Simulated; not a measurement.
System: Y$_{5}$Sc.

```cif
data_structure
_symmetry_space_group_name_H-M 'P 1'
_symmetry_Int_Tables_number 1
_cell_length_a 6.1084
_cell_length_b 10.5930
_cell_length_c 6.1114
_cell_angle_alpha 90.000
_cell_angle_beta 109.428
_cell_angle_gamma 90.000
_cell_volume 372.93
loop_
_atom_site_label
_atom_site_type_symbol
_atom_site_fract_x
_atom_site_fract_y
_atom_site_fract_z
_atom_site_occupancy
Y1 Y 0.50000 0.00000 0.50000 1
Y2 Y 0.00000 0.50000 0.50000 1
Y3 Y 0.50000 0.33607 0.50000 1
Y4 Y 0.00000 0.83607 0.50000 1
Sc1 Sc 0.50000 0.50000 0.00000 1
Sc2 Sc 0.00000 0.00000 0.00000 1
Y5 Y 0.50000 0.83351 0.00000 1
Y6 Y 0.00000 0.33351 0.00000 1
Y7 Y 0.50000 0.16649 0.00000 1
Y8 Y 0.00000 0.66649 0.00000 1
Y9 Y 0.50000 0.66393 0.50000 1
Y10 Y 0.00000 0.16393 0.50000 1
```

Space group C2/m.

Theory: DFT PBE, scalar-relativistic, plane waves, PAW.

**What will maps of the valence pseudo-density and electron localisation function show?**

Y–Sc (3.53 Å): ρ is about 0.1 e/Å³ halfway; the ELF is about 0.30 at the midpoint (no localised pair shows between them).
Y–Y (3.53 Å): the density is about 0.1 e/Å³ at the midpoint; the ELF is about 0.20 at the midpoint (no localised pair shows between them).
Y–Y (3.53 Å): ρ at the midpoint is about 0.1 e/Å³; the ELF is about 0.20 at the midpoint: no localised pair shows between them.

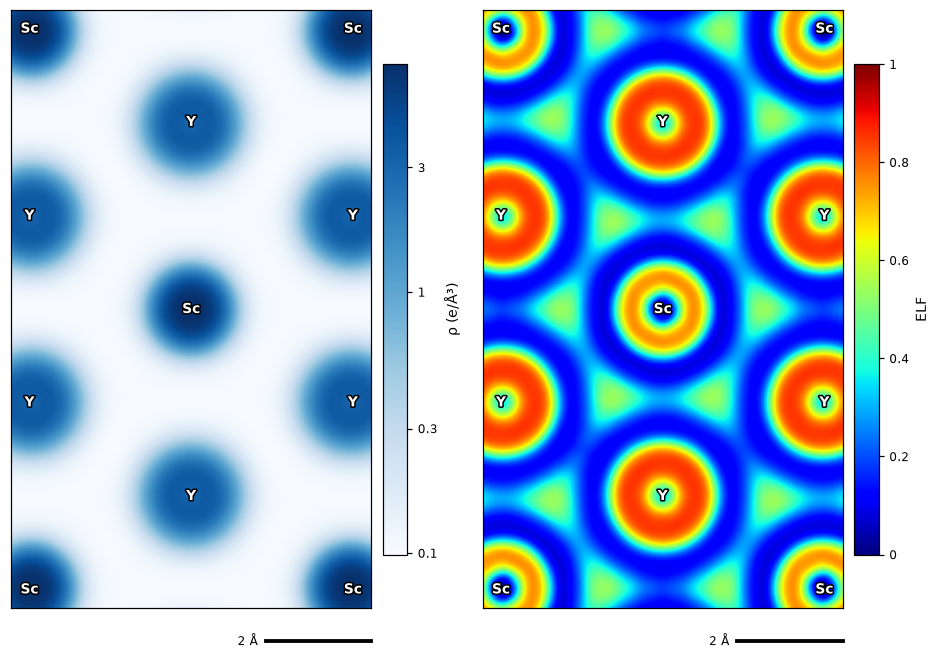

Computed valence pseudo-density and electron localisation function on the (001) plane of the conventional cell, in this order. 

The density is the valence pseudo-density of a PAW calculation; it isn't the true density close to the nuclei.

Run time: the PBE cell relaxation behind this (6 atoms in its input) needed 3.3 min on one thread of Intel Xeon Platinum 8375C (Ice Lake), with a peak memory of 0.92 GiB. Launch command: `dft run input.yaml --threads 1 --pin off --max-ram 2560MiB --backend cpu --events-out ev --progress --plain --runs-dir out`. The host was shared, and the program was a development build.
